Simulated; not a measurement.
This input was run:

```yaml
crystal:
  lattice:
    - [1.4284348394, 0.824707239, 4.5839315268]
    - [-1.4284348394, 0.824707239, 4.5839315268]
    - [0.0, -1.6494144781, 4.5839315268]
  atoms:
    - { symbol: Mn, position: [0.0, 0.0, 0.0], spin: 4.0 }
    - { symbol: O, position: [0.73563551, 0.73563551, 0.73563551] }
    - { symbol: O, position: [0.26436449, 0.26436449, 0.26436449] }
kpoints:
  mp_grid: { grid: [11, 11, 11] }
  band_path:
    path:
      - [0.0, 0.0, 0.0]
      - [0.5, 0.0, 0.0]
      - [0.5, 0.1882457062, -0.1882457062]
    npoints: 12
scf:
  occupations: { method: fermi_dirac, width: 0.05 }
hamiltonian:
  xc: pbesol
  pseudopotentials:
    kind: all_electron
    lapw: { basis_error: 0.002 }
    dirac_shells: { Mn: ["2p"] }
magnetization:
  spin_polarized: true
output:
  forces: true
  stress: true
  eigenvalues: true
```

System: MnO2, space group R-3m, 3 atoms in the primitive cell.

Computed with an electronic-structure code: PBEsol, all-electron LAPW, inner shells corrected to Dirac's equation, collinear spin, ferromagnetic start, no spin-orbit coupling, 11×11×11 k mesh.

What does the calculation give for the electronic structure? The path is Γ–L–B1.

The bands leave a gap. The gap along this path is 1.05 eV and indirect, from the valence-band top between Γ and L to the conduction-band bottom at Γ; the smallest direct gap within one spin is 1.81 eV, at Γ. The top filled level has spin up and the bottom empty one spin down. Points of the k mesh that the path doesn't sample narrow it to 0.78 eV. The two spin channels differ: the cell has a net moment of 3.0 μB, with spin up in the majority.

The run ends ferromagnetic, with 3.00 μB a cell. A cell with one magnetic atom can't hold antiferromagnetic order, which such compounds often take. LDA, GGA and most meta-GGA functionals understate gaps. Most measured crystals of this composition in the Crystallography Open Database have another space group (No. 136). In reduced coordinates of the cell that was run, L is (0.5, 0, 0) and B1 is (0.5, 0.188, −0.188).

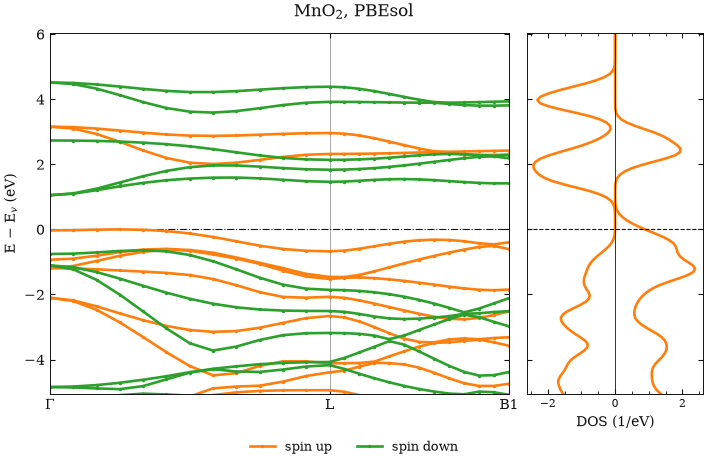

Band structure and density of states. Energies are counted from the top of the valence band. Spin-down states are drawn negative. The DOS curve is built from the levels of the k mesh with Gaussians 0.55 eV wide, which also blur the band edges; ripples of that width can come from the mesh.

Time and hardware: the PBEsol band structure behind this (3 atoms in its input) needed 28 s (wall time) on 4 threads of Arm Neoverse V1, with a peak memory of 0.93 GiB. Command: `dft run input.yaml --threads 4 --pin off --max-ram 12288MiB --backend cpu --events-out ev --progress --plain --runs-dir out`. The host was shared with other jobs. The program was a development build.
